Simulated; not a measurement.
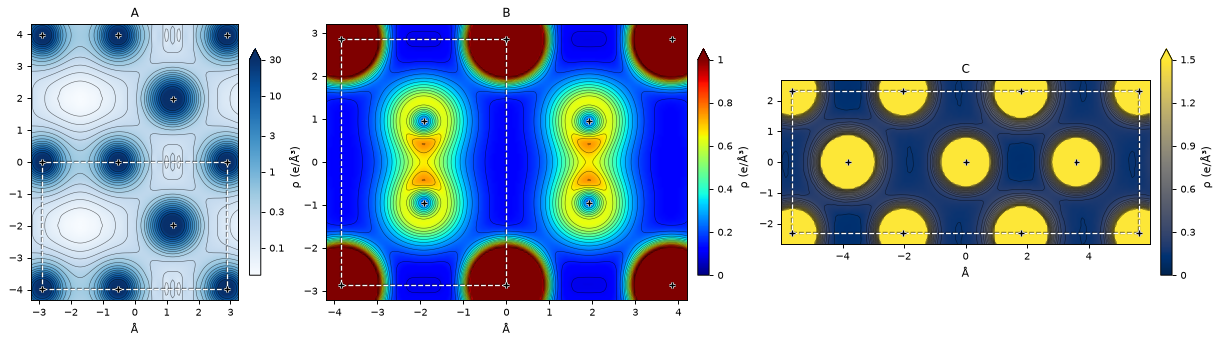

The valence electron density of 3 systems, each on a plane through atoms (crosses mark nuclei in the plane).

Level of theory: DFT, PBEsol, PAW with the program's default frozen-core files, scalar-relativistic.

System 1: YB₂, the (110) plane of the conventional cell. Space group P6/mmm; computed pressure about −4 GPa in this cell; computed without spin polarisation.

```
Y B
1.0
     3.30420    0.00000    0.00000
    -1.65210    2.86152    0.00000
     0.00000    0.00000    3.84650
Y B
1 2
Direct
  0.00000 0.00000 0.00000
  0.33333 0.66667 0.50000
  0.66667 0.33333 0.50000
```

System 2: Zr₂Au, the (110) plane of the conventional cell. Space group I4/mmm; changed on purpose from its base cell (zz strain of -2 %, PAW files); computed pressure about 3 GPa in this cell; computed without spin polarisation.

```xyz
6
Lattice="3.2720 0.0000 0.0000 0.0000 3.2720 0.0000 0.0000 0.0000 11.2700" Properties=species:S:1:pos:R:3 pbc="T T T"
Zr    0.0000    0.0000    3.8318
Zr    1.6360    1.6360    9.4668
Zr    1.6360    1.6360    1.8032
Zr    0.0000    0.0000    7.4382
Au    0.0000    0.0000    0.0000
Au    1.6360    1.6360    5.6350
```

System 3: Ga₂Cu, the (110) plane of the conventional cell. Space group P4/mmm; not relaxed (largest force 1.1 eV/Å); computed without spin polarisation.

```
Ga Cu
1.0
     2.81101    0.00000    0.00000
     0.00000    2.81101    0.00000
     0.00000    0.00000    5.79981
Ga Cu
2 1
Cartesian
  1.4055 1.4055 1.7109
  1.4055 1.4055 4.0889
  0.0000 0.0000 0.0000
```

> Match each panel to its system.

Panel A is system 3, Ga₂Cu: the plane holds Ga and Cu. Ga–Ga (2.38 Å): ρ at the midpoint is about 0.46 e/Å³. Panel B is system 1, YB₂: the plane holds Y and B. B–B (1.91 Å): ρ is about 0.66 e/Å³ halfway. Panel C is system 2, Zr₂Au: the plane holds Zr and Au. Zr–Au (2.93 Å): ρ is about 0.26 e/Å³ halfway.

Cost: 3 timed runs behind this (inputs of 3 atoms) took 14 to 53 s of wall time each, on one thread of Arm Neoverse V1. Launch command: `dft run input.yaml --threads 1 --pin off --max-ram 4096MiB --backend cpu --events-out ev --progress --plain --runs-dir out`. The hosts were shared with other jobs. The program was a development build.
